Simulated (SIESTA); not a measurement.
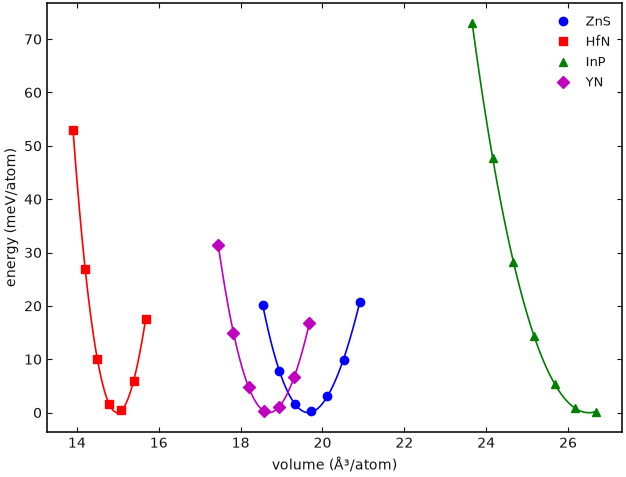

The figure shows the energy against volume, with one curve for each compound, for HfN, InP, YN and ZnS (all in space group F-43m (No. 216)).

Computed with SIESTA 5.4.2: DFT in numerical atomic orbitals with pseudopotentials, no spin polarisation; energies at scaled volumes of the given cell, shape and fractions fixed, counted from the fit's minimum, third-order Birch-Murnaghan fit. Level: PBE.

- occupations: Fermi–Dirac
- smearing width: 0.05 eV

Settings that differ: ZnS: k mesh 9×9×9, potentials PseudoDojo-0.4-standard, converted-to-PSML; HfN: k mesh 9×9×9, potentials PseudoDojo-0.4-standard, converted-to-PSML; InP: k mesh 8×8×8, potentials PseudoDojo-0.4-standard,-converted-to PSML,-two-zetas-on-semicore-shells; YN: k mesh 9×9×9, potentials PseudoDojo-0.4-standard, converted-to-PSML.

Tabulate the plotted points.

ZnS:
| volume (Å³/atom) | energy (meV/atom) |
| --- | --- |
| 18.54 | 20.10 |
| 18.94 | 7.87 |
| 19.33 | 1.61 |
| 19.73 | 0.21 |
| 20.12 | 3.03 |
| 20.52 | 9.94 |
| 20.91 | 20.71 |

HfN:
| volume (Å³/atom) | energy (meV/atom) |
| --- | --- |
| 13.91 | 52.95 |
| 14.20 | 26.97 |
| 14.50 | 10.10 |
| 14.79 | 1.54 |
| 15.09 | 0.41 |
| 15.38 | 5.98 |
| 15.68 | 17.60 |

InP:
| volume (Å³/atom) | energy (meV/atom) |
| --- | --- |
| 23.66 | 73.00 |
| 24.16 | 47.65 |
| 24.66 | 28.31 |
| 25.17 | 14.44 |
| 25.67 | 5.42 |
| 26.17 | 0.87 |
| 26.68 | 0.19 |

YN:
| volume (Å³/atom) | energy (meV/atom) |
| --- | --- |
| 17.45 | 31.40 |
| 17.82 | 14.94 |
| 18.20 | 4.79 |
| 18.57 | 0.30 |
| 18.94 | 1.07 |
| 19.31 | 6.74 |
| 19.68 | 16.79 |

Limits of the calculation: mulliken charges of long orbitals (HfN, InP, YN); short basis over semicore shells (ZnS, HfN); valence orbitals made in semicore potential (ZnS).
